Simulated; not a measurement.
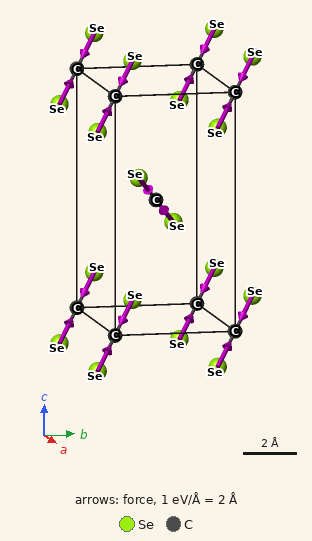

Starting geometry of solid CSe2 (set up in Cmce) with the computed forces as purple arrows. Style: ball-and-stick. Shown: the cell of the calculation, slightly off an axis.

The run lets cell and atoms move.

Level of theory: Kohn-Sham DFT of a periodic cell, r2SCAN, built-in PAW.

The input:
```yaml
crystal:
  lattice:
    - [3.569767, -2.99478, 0.0]
    - [3.569767, 2.99478, 0.0]
    - [0.0, 0.0, 9.462652]
  atoms:
    - { symbol: Se, position: [0.212422, 0.787578, 0.879385] }
    - { symbol: Se, position: [0.787578, 0.212422, 0.120615] }
    - { symbol: Se, position: [0.287578, 0.712422, 0.379385] }
    - { symbol: Se, position: [0.712422, 0.287578, 0.620615] }
    - { symbol: C, position: [0.0, 0.0, 0.0] }
    - { symbol: C, position: [0.5, 0.5, 0.5] }
hamiltonian:
  xc: r2scan
  pseudopotentials: { kind: paw }
kpoints:
  mp_grid: { grid: [5, 5, 3] }
scf:
  occupations: { method: fermi_dirac, width: 0.05 }
output:
  forces: true
  stress: true
  eigenvalues: true
relax:
  f_tol: 0.01
  max_steps: 40
  cell: { stress_tol: 0.05 }
```

Command:
```bash
dft run input.yaml --threads 2 --pin off --max-ram 5632MiB --backend cpu --events-out ev --progress --plain --runs-dir out
```

Q: What follows when this structure is relaxed?

A: It isn't relaxed: the largest force vector, on Se atoms, is 0.64 eV/Å. The final displacements have little in common with the starting forces (cosine between the two patterns −0.21). Over 5 accepted moves (6 points after the start) the energy falls by 5.6 meV per atom. The largest force component goes from 0.48 to 0.0037 eV/Å. Pressure: −1.38 GPa at the start and 0.00 GPa at the end. At 1 point the geometry stayed and the basis and grid were re-selected for the new cell (energy shift of 0.1 meV per atom at most each time). The largest moves relative to the cell, 0.032 Å, are those of Se atoms. C stays in place. Cell: a = b 4.660 → 4.553 Å (−2.3 %), c 9.463 → 9.188 Å (−2.9 %), γ 80.0° → 82.1°. Volume −6.7 %. Some distances before and after: C–Se 1.709 → 1.693 Å. The space group stays Cmce (No. 64). The run took 100 s on 2 threads of Intel(R) Xeon(R) Processor @ 2.70GHz (shared host), peak memory 0.95 GiB.
